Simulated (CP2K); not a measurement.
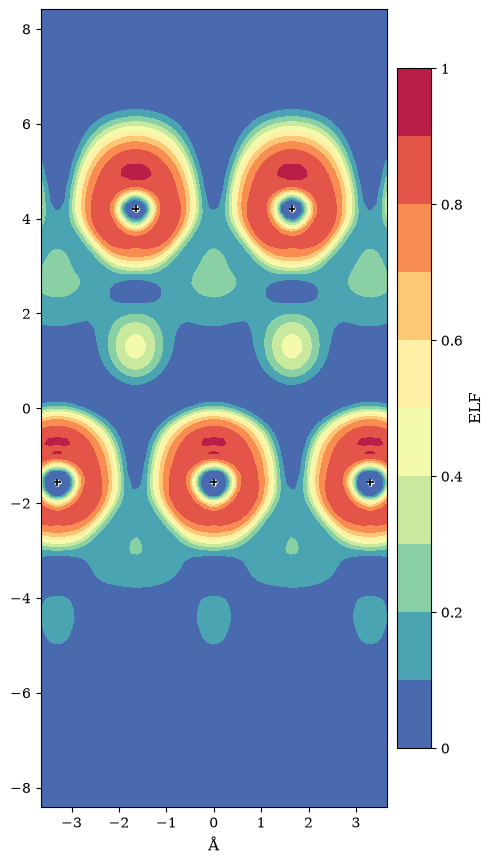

The electron localisation function on a plane through atoms (crosses mark nuclei in the plane).

Method: CP2K, Kohn-Sham DFT of a periodic cell, PBE, GTH-PBE with UZH-TZVP basis.

Candidates:
A. Hf (slab), a = 3.14 Å, b = 4.44 Å, c = 25.99 Å, α = 90.00°, β = 90.00°, γ = 90.00°. Not relaxed (largest force component 0.6 eV/Å).
B. CuCl₂ (slab), a = 3.30 Å, b = 3.83 Å, c = 23.42 Å, α = 90.00°, β = 90.00°, γ = 115.54°. Not relaxed (largest force component 0.5 eV/Å).
C. HfO₂, a = 3.33 Å, b = 3.47 Å, c = 3.63 Å, α = 67.12°, β = 63.20°, γ = 66.20°. Space group P1; not relaxed (largest force 1.1 eV/Å).

> Which candidate gave the map?

Candidate B: CuCl₂ on the (010) plane of the calculation cell, a cut from vacuum to vacuum, which holds Cl.

Timing: 3 timed runs behind this took 52 s to 2 min of wall time each, on 1 to 2 threads or MPI ranks of Arm Neoverse V2. Of these: PBE single point, 2 min on one thread. The hosts were shared with other jobs.
